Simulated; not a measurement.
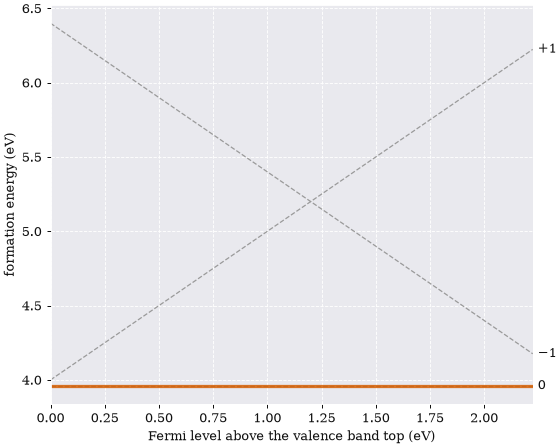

Computed with an electronic-structure code: charge states of a point defect in a periodic supercell, each relaxed, energies over the elements' standard states with the Fermi level at the host's valence band top, point-charge and potential alignment terms added, no band filling term, levels over that top; plane waves with PAW datasets; energies extrapolated to zero smearing. Level: PBE, allowed.

- host atoms in supercell: 32
- wave cutoff: 420 eV
- k mesh: 2×2×2
- occupations: Gaussian
- smearing width: 0.01 eV
- k shift: (0, 0, 0) (mesh steps)
- start displacement: 0 Å
- defect kind: substitution
- removed element: Si
- added element: C
- defect place: (0.6667, 0.3333, 0.9378) (fraction of the host cell vector)
- host gap: 2.224 eV
- static dielectric xx yy zz: (10.34, 10.34, 11.03)

Cell as given: a = 3.094 Å, b = 3.094 Å, c = 10.129 Å, α = 90.00°, β = 90.00°, γ = 120.00°; 8 atoms.

**Figure.** Formation energy of each charge state against the Fermi level for substitution (removed Si, added C) in SiC. The thick line follows the lowest charge state; the axis spans the host's computed gap.

Of the charges run, 0 is the lowest at every Fermi level in the gap, so no transition level between them lies inside it. Of the charges run, the lowest is 0 at the valence band top, 0 at mid-gap and 0 at the conduction band bottom, 2.22 eV higher. With the Fermi level at mid-gap the formation energy is 4.0 eV against the elements' standard states.

Limits of the calculation: a crossing between the sampled k points may be missed; bands overlap; charged cell in a neutralising background; coarse k mesh; fractional moment from partly filled bands; narrow smearing for a metal; potential alignment in doubt; small supercell; starting moments lost; symmetry that the supercell leaves at the site kept.

Wall times with 32 atoms in the input: PBE single point, 1.5 s on 4 threads of Intel Xeon at 2.6 GHz (Ice Lake); PBE relaxation (3 runs), 7 to 15 s each on 4 threads of AMD EPYC 9R45 (Zen 5). Launch command: `dft run input.yaml --threads 4 --pin off --max-ram 10240MiB --backend cpu --events-out ev --progress --plain --runs-dir out`. Each time covers all that its run computed. The machines were shared, and the program was a development build.
